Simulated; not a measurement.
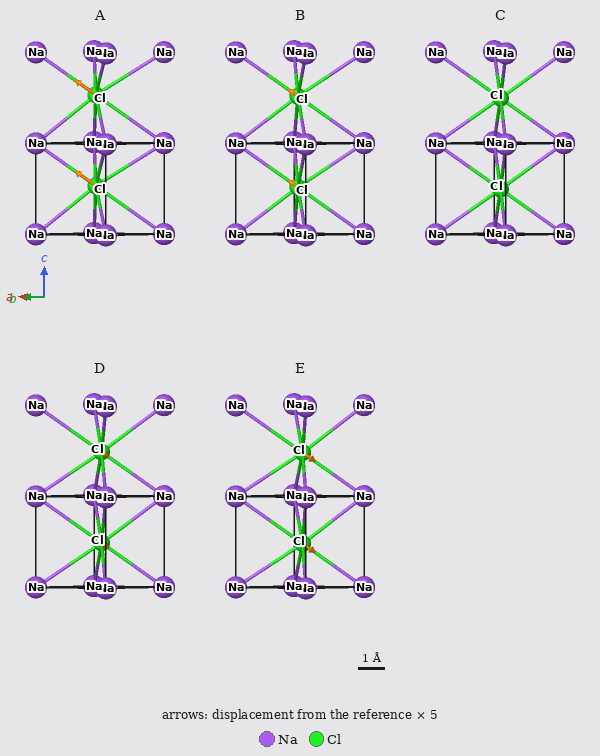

Frames of a one-coordinate scan of a crystal of NaCl (Pm-3m). Style: ball-and-stick. Shown: the cell of the calculation, repeated 1 × 1 × 2 with one cell outlined, from a free direction. Orange arrows: displacements from the reference.

Theory: DFT PBE, scalar-relativistic, plane waves, PAW. (plane-wave cutoff 420 eV; k-point mesh 6 × 6 × 6; occupations gaussian; smearing width 0.05 eV; no spin polarisation). Energies (free energies at the smearing named) are counted from the cell as listed in its source, which wasn't relaxed.

Q: What is being scanned?

A: The whole Cl sublattice is shifted rigidly, towards the nearest copy of atom 1 (Na) at 3.033 Å, all else fixed. In the frames the displacement is −0.20 Å (A), −0.10 Å (B), 0.025 Å (C), 0.075 Å (D), 0.125 Å (E). Their energies are 7.68 meV/cell, 1.73 meV/cell, 0.10 meV/cell, 0.96 meV/cell, 2.75 meV/cell.

Time and hardware: 9 of the runs behind this (PBE single point; inputs of 2 atoms) took 0.55 to 1 s of wall time each (median 0.99 s), on one thread (processor not recorded). The program was a development build.
